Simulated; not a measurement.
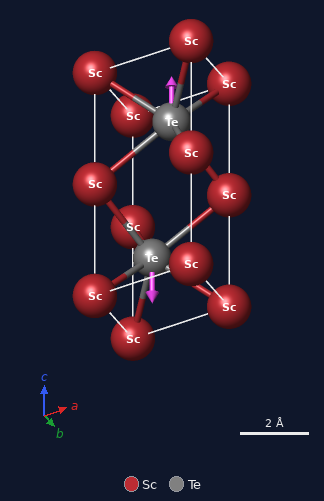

One vibrational mode of a crystal of ScTe at the zone centre. The pink arrows are the displacements of the atoms (eigenvector over the root of the mass), of arbitrary overall length and sign. The picture is a ball-and-stick view of the cell of the calculation, seen from a free direction.

Computed with an electronic-structure code, DFT PBE, scalar-relativistic, plane waves, PAW. (plane-wave cutoff 420 eV; k-point mesh 12 × 12 × 8; occupations fermi dirac; smearing width 0.15 eV; no spin polarisation)

The frequencies depend somewhat on the k-mesh and the smearing.

What mode is this, and where does it lie in the spectrum?

This is the B₁g mode at 134 cm⁻¹, optical level 2 of 6, counted from below, silent by symmetry (neither infrared- nor Raman-active). The Sc atoms stay at rest; all motion is along c; atoms of one kind move against one another, with no net shift of their sublattice.

Time and hardware: the PBE phonon run behind this took 15 min of wall time on one thread of AMD EPYC 9R45 (Zen 5), with a peak memory of 2.3 GiB. The host was shared, so the time is rough. The program was a development build.
